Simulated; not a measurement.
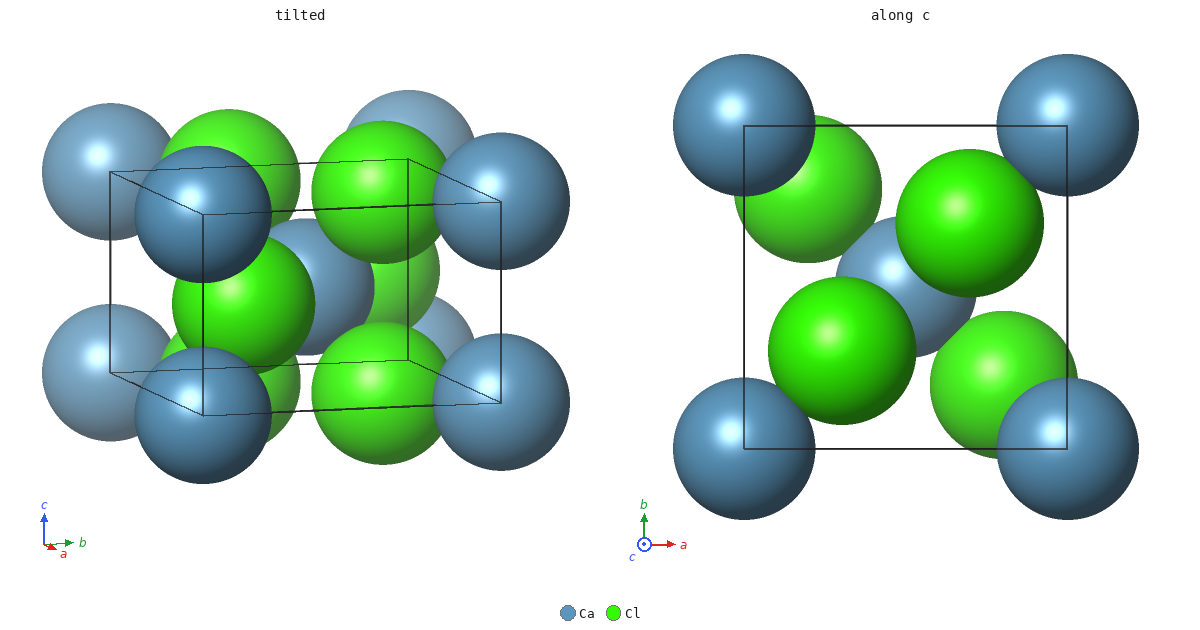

Space-filling model, viewed slightly off an axis and along the c axis. The wireframe shows the conventional unit cell.

CaCl₂, rutile, space group P4_2/mnm (No. 136), a = 6.405 Å, b = 6.405 Å, c = 4.164 Å, α = 90.00°, β = 90.00°, γ = 90.00°. It goes back to a structure listed in the Materials Project. Earlier steps of the study, as a rule a relaxation of our own, may have changed the cell and positions, so they can lie some per cent off the listed ones. It was run through an electronic-structure code as a DFT input.

This one geometry was computed with an electronic-structure code (DFT, plane waves, PAW) at six levels of theory: PBE0, HSE06, dielectric-dependent PBE0 (fraction 1/eps_inf of PBE), r2SCAN, PBE and LDA. It was relaxed beforehand with r2SCAN.

Which level gives the highest pressure at this volume, and what does that say about its equilibrium volume?

Answer. Highest: PBE0 (0.4 GPa), HSE06 (0.4 GPa) and PBE (0.8 GPa), which points to the largest equilibrium volume. Lowest, with the smallest volume: LDA (-2.7 GPa). Levels within 0.5 GPa of each other can't be told apart.

How does the band gap change with the level of theory?

Answer. LDA: a gap of 5.04 eV, direct; PBE: a gap of 5.33 eV, direct; r2SCAN: a gap of 5.92 eV, direct; HSE06: a gap of 6.90 eV, direct; PBE0: a gap of 7.64 eV, direct; dielectric-dependent PBE0 (fraction 1/eps_inf of PBE): a gap of 8.58 eV, direct.

Collect the results in a table.

Answer.
| level | cutoff (eV) | k-mesh of the run's cell | gap (eV) | pressure (GPa) |
| --- | --- | --- | --- | --- |
| PBE0 | 420 | 2×2×4 | 7.64 | 0.4 |
| HSE06 | 420 | 2×2×4 | 6.90 | 0.4 |
| dielectric-dependent PBE0 (fraction 1/eps_inf of PBE) | 420 | 2×2×4 | 8.58 | 0.2 |
| r2SCAN | 500 | 4×4×6 | 5.92 | 0.0 |
| PBE | 420 | 4×4×6 | 5.33 | 0.8 |
| LDA | 420 | 4×4×6 | 5.04 | -2.7 |

Gaps are taken on the k-mesh, the band path or extra points of each run.

Time and hardware: 6 timed runs behind this (inputs of 6 atoms) took 0.8 to 18 s of wall time each (median 7.2 s), on 4 threads of AMD EPYC 9R45 (Zen 5). For example: LDA single point, 0.8 s; PBE band structure, 1.5 s; r2SCAN single point, 1.6 s; HSE06 single point, 13 s; PBE0 single point, 13 s. Launch command: `dft run input.yaml --threads 4 --pin off --max-ram 5529MiB --backend cpu --events-out ev --progress --plain --runs-dir out`. Each time covers all that its run computed. The hosts were shared, so the times are rough. The program was a development build.
